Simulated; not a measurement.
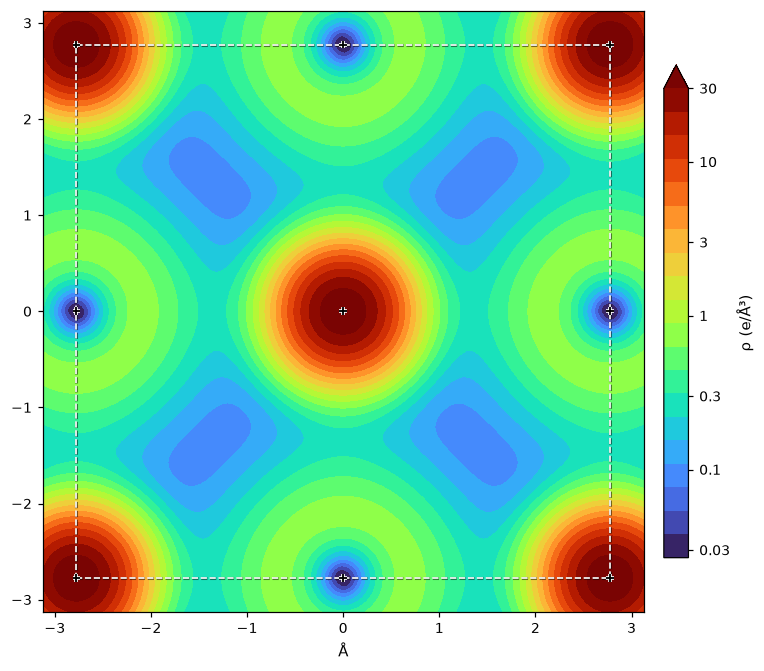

The valence charge density (pseudo) on a plane through atoms (crosses mark nuclei in the plane).

Computed with Kohn-Sham DFT of a periodic cell, PBE, built-in PAW.

Candidates:
A. Al, a = 4.05 Å, b = 4.05 Å, c = 4.05 Å, α = 90.00°, β = 90.00°, γ = 90.00°. Space group Fm-3m.
B. YbP, a = 5.55 Å, b = 5.55 Å, c = 5.55 Å, α = 90.00°, β = 90.00°, γ = 90.00°. Space group Fm-3m; computed pressure about 2 GPa in this cell; no Hubbard U on the f states and no spin–orbit coupling; spin-polarised.

Which system is this?

Candidate B: YbP on the (100) plane of the conventional cell, which holds Yb and P. Yb–P (2.78 Å): ρ at the midpoint is about 0.28 e/Å³.

Wall times: PBE band structure, 0.58 s on 2 threads of Arm Neoverse V2; PBE single point (2 atoms), 7.1 s on 2 threads of AMD EPYC 7R43 (Zen 3). Each time covers all that its run computed. The hosts were shared, and the program was a development build.
